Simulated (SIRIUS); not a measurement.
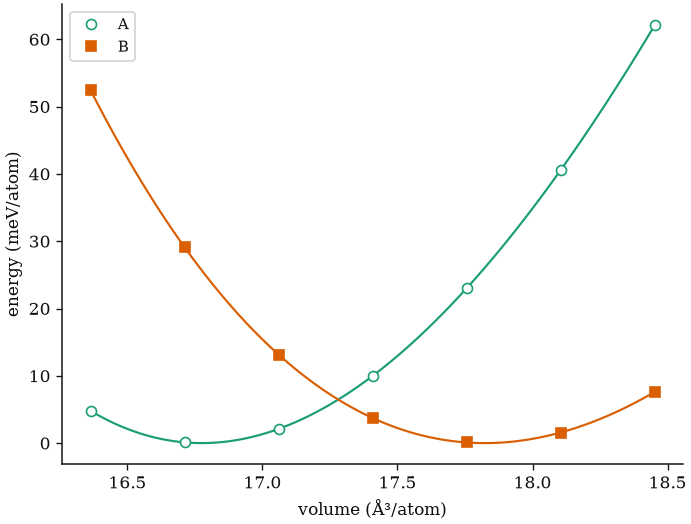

The figure compares two calculations of the energy against volume, each curve from its own zero. The first is for AgAu, space group R-3m (No. 166).

The cell holds 2 atoms.

Method: all-electron LAPW DFT, no spin polarisation; energies at scaled volumes of the given cell, shape and fractions fixed, counted from the fit's minimum, third-order Birch-Murnaghan fit (SIRIUS 7.12.0). Level: PBEsol.

| setting | value |
| --- | --- |
| k mesh | 11×11×11 |
| occupations | Fermi–Dirac |
| smearing width | 0.05 eV |
| potentials | all electron FP LAPW |
| program settings | basis apw+lo standard, gk cutoff 3.47 1/bohr, pw cutoff 20 1/bohr |

In the second, the level changes from PBEsol to PBE.

Q: Which of A and B is the second calculation, and what did the change do?

A: B. The equilibrium volume rises from 16.77 to 17.82 Å³/atom (+6.3 %) and the bulk modulus falls from 145 to 118 GPa (−19 %).

For both, limits of the calculation: spin-orbit coupling left out, heavy elements; the atomic fractions, and in a volume scan the shape, are frozen while scaling, which makes layered, chain and framework solids too stiff.

V0 and the bulk modulus come from third-order Birch–Murnaghan fits.

Wall time of the runs with 2 atoms in the input: PBE equation of state, 17 min; PBEsol equation of state, 17 min. They ran on one thread of Arm Neoverse V2. This isn't a like-for-like benchmark. The hosts were shared with other jobs.
